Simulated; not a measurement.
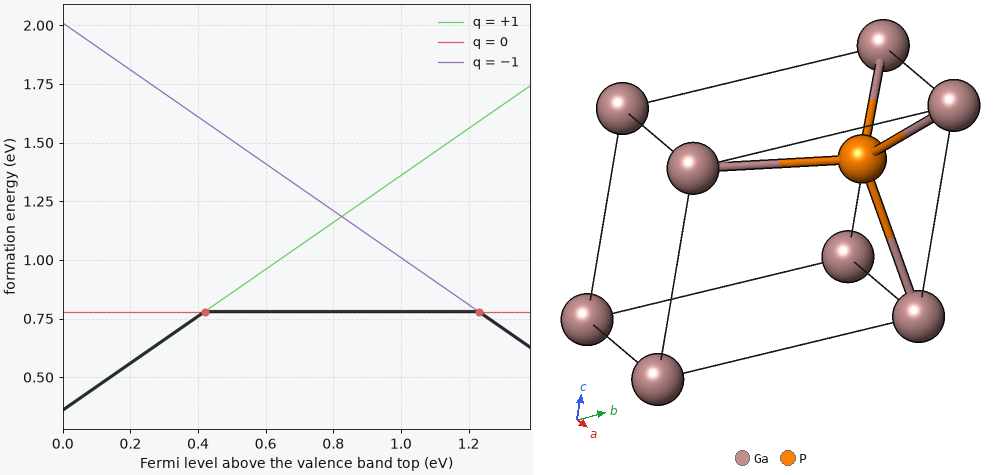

The plot gives the computed formation energy of each charge state against the Fermi level for substitution (removed Ga, added Ti) in GaP. The thick line follows the lowest charge state; the axis spans the host's computed gap. The cell is drawn beside the plot.

Cell as given: a = 3.812 Å, b = 3.812 Å, c = 3.812 Å, α = 60.00°, β = 60.00°, γ = 60.00°; 2 atoms.

How it was computed, with an electronic-structure code: charge states of a point defect in a periodic supercell, each relaxed, energies over the elements' standard states with the Fermi level at the host's valence band top, point-charge and potential alignment terms added, no band filling term, levels over that top; plane waves with PAW datasets; energies extrapolated to zero smearing. Level: LDA, allowed.

host atoms in supercell 32; wave cutoff 420 eV; k mesh 2×2×2; occupations Gaussian; smearing width 0.01 eV; k shift (0.5, 0.5, 0.5) (mesh steps); start displacement 0.06 Å; defect kind substitution; removed element Ga; added element Ti; defect place (0, 0, 0) (fraction of the host cell vector); host gap 1.382 eV; static dielectric xx yy zz (12.49, 12.49, 12.49).

Question: Where do the charge transition levels lie?

Answer: The stable charge changes at 0.42 eV (+1/0) and 1.23 eV (0/−1) above the valence band top.

Question: Which charge is stable in p-type, intrinsic and n-type conditions?

Answer: Of the charges run, the lowest is +1 at the valence band top, 0 at mid-gap and −1 at the conduction band bottom, 1.38 eV higher.

Question: What is the formation energy at mid-gap?

Answer: With the Fermi level at mid-gap the formation energy is 0.8 eV against the elements' standard states.

Caveats: a crossing between the sampled k points may be missed; charged cell in a neutralising background; coarse k mesh; narrow smearing for a metal; potential alignment in doubt; random start near the defect, other minima possible; small supercell; starting moments lost.

Wall-clock times with 32 atoms in the input: LDA single point, 12 s; LDA relaxation (3 runs), 4.4 to 4.6 min each. They ran on 4 threads of Intel Xeon at 2.7 GHz. Launch command: `dft run input.yaml --threads 4 --pin off --max-ram 8192MiB --backend cpu --events-out ev --progress --plain --runs-dir out`. Each time covers all that its run computed. The machines were shared with other jobs. The program was a development build.
